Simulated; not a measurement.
A series of calculations on MnRh

## 1. Relaxation

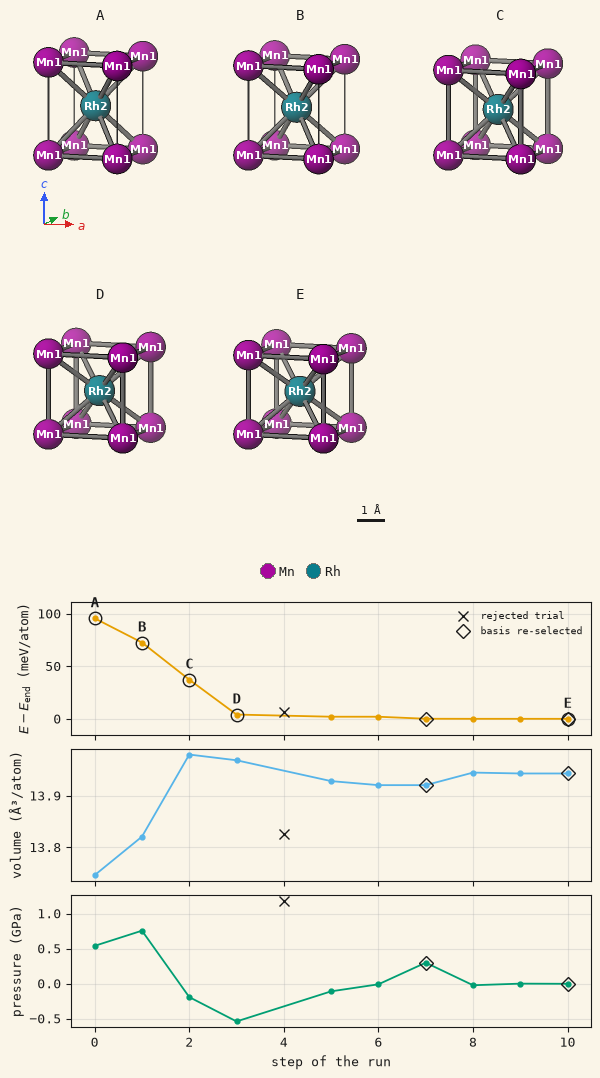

Frames of a relaxation of crystalline MnRh (set up in P4/mmm), marked on the history of the run. The picture is a ball-and-stick view of the cell of the calculation, seen slightly off an axis.

These are results of DFT PBE, scalar-relativistic, plane waves, PAW, not measurements.

The input:
```yaml
crystal:
  lattice:
    - [2.7789296501, 0.0, 0.0]
    - [0.0, 2.7789296501, 0.0]
    - [0.0, 0.0, 3.56]
  atoms:
    - { symbol: Mn, position: [0.0, 0.0, 0.0], spin: 3.55 }
    - { symbol: Rh, position: [0.5, 0.5, 0.5], spin: 0.16 }
basis:
  ecutwfc: 420
kpoints:
  mp_grid: { grid: [16, 16, 12] }
hamiltonian:
  xc: pbe
scf:
  occupations: { method: gaussian, width: 0.1 }
output:
  forces: true
  stress: true
  eigenvalues: true
  populations: true
magnetization:
  spin_polarized: true
relax:
  adjacent_minimum: "off"
  f_tol: 0.005
  max_steps: 80
  cell: { stress_tol: 0.05 }
```

Launched with:
```bash
dft run input.yaml --threads 1 --pin off --max-ram 1331MiB --backend cpu --events-out ev --progress --plain --runs-dir out
```

### Describe the path.

The energy falls by 95.6 meV per atom in 7 accepted moves (10 points after the start). All forces vanish by symmetry, so only the cell relaxes. Pressure: 0.54 GPa at the start and 0.00 GPa at the end. The line search rejected the trial step at point 4 of the run, counted from 0. At 2 points the geometry stayed and the basis and grid were re-selected for the new cell (energy shift of 1.9 meV per atom at most each time). No atom moves by more than 0.005 Å relative to the cell. Cell: a = b 2.779 → 3.033 Å (+9.1 %), c 3.560 → 3.031 Å (−14.9 %). Volume +1.4 %. Near-neighbour distances that change, for instance: Rh2–Rh2 3.560 → 3.031 Å, Mn1–Mn1 3.560 → 3.031 Å, Mn1–Mn1 (another image) 2.779 → 3.033 Å, Rh2–Rh2 (another image) 2.779 → 3.033 Å. The space group (tolerance 0.01 Å) goes from P4/mmm (No. 123) to Pm-3m (No. 221). Energy changes below include the shifts from bases selected anew. From step 0 to 1: volume +0.5 %, energy −23.0 meV per atom. From step 1 to 2: volume +1.2 %, energy −35.3 meV per atom. From step 2 to 3: energy −33.2 meV per atom. From step 3 to 10: volume −0.2 %, energy −4.1 meV per atom.

## 2. A change

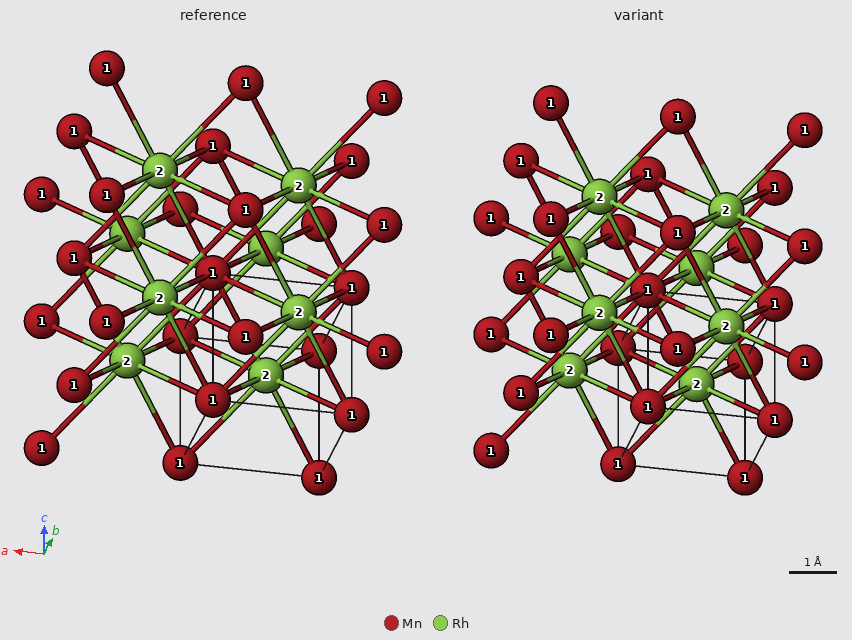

Left: solid MnRh. Right: the same structure after one change, at the same scale. A ball-and-stick model of the cell of the calculation, repeated 2 × 2 × 2 with one cell outlined, seen from a free direction.

Level of theory: DFT PBE, scalar-relativistic, plane waves, PAW. Settings: plane-wave cutoff 420 eV; occupations gaussian; smearing width 0.1 eV; collinear spin. The k-mesh is chosen for each cell (16×16×12, 16×16×16).

The crystal is put under a hydrostatic pressure of 90 GPa. Cell and atoms are relaxed at that pressure.

### What does the change do?

The volume changes by −23.4 %, with a = b 3.033 → 2.775 Å (−8.5 %), c 3.031 → 2.775 Å (−8.5 %). The atoms keep their places relative to the cell (all moves are under 0.005 Å). Some distances before and after: Mn–Rh 2.626 → 2.403 Å. The space group stays Pm-3m (No. 221). It costs 718 meV per atom. (The two runs use different k-meshes.) The pressure goes from 0.0 to 90.0 GPa. The absolute magnetisation per cell goes from 4.16 to 3.69 μB (net moment 4.09 and 3.66 μB).

## 3. Series

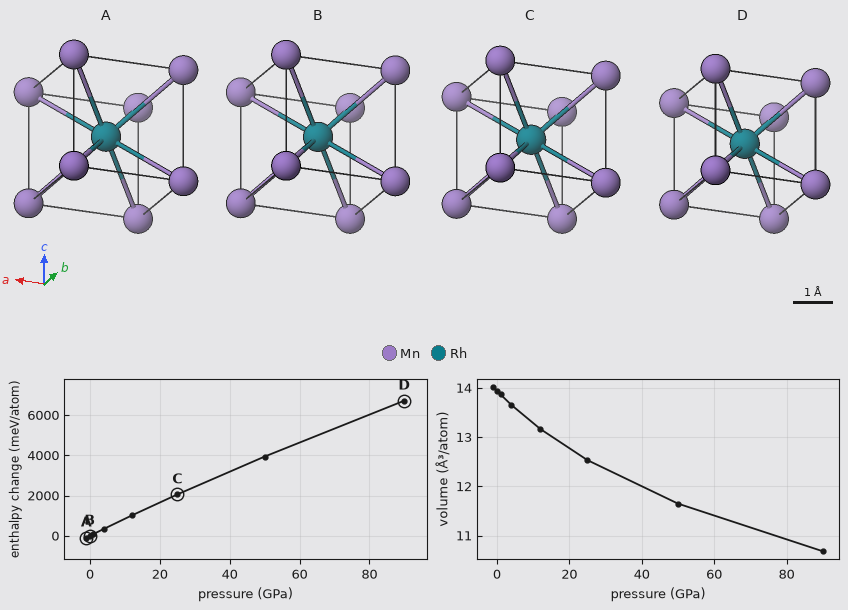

Members of a series of calculations on a crystal of MnRh (set up in P4/mmm), marked on the first curve. Style: ball-and-stick. Shown: the cell of the calculation, from a free direction.

These are results of DFT PBE, scalar-relativistic, plane waves, PAW, not measurements. Settings: plane-wave cutoff 420 eV; occupations gaussian; smearing width 0.1 eV; collinear spin. The k-mesh is chosen for each cell (16×16×12, 14×14×14, 16×16×16).

Question: Describe the series.

Answer: The structure is relaxed at several pressures. A (pressure −1.0 GPa): enthalpy change −87.3 meV/atom, volume 14.02 Å³ per atom. B (pressure 0.0 GPa): enthalpy change 0.0 meV/atom, volume 13.94 Å³ per atom. C (pressure 25.0 GPa): enthalpy change 2055 meV/atom, volume 12.53 Å³ per atom. D (pressure 90.0 GPa): enthalpy change 6718 meV/atom, volume 10.68 Å³ per atom. The rest compares A with D. Cell: a = b 3.039 → 2.775 Å (−8.7 %), c 3.037 → 2.775 Å (−8.6 %). Volume −23.8 %. Near-neighbour distances before and after: Mn–Rh 2.631 → 2.403 Å.

Cost: 8 of the runs behind this (inputs of 2 atoms) needed 27 s to 2.6 min of wall time each (median 44 s), on one thread of Intel Xeon 6975P-C (Granite Rapids), where recorded. For example: PBE cell relaxation, 2.6 min. Some hosts were shared, so the times are rough. The program was a development build.
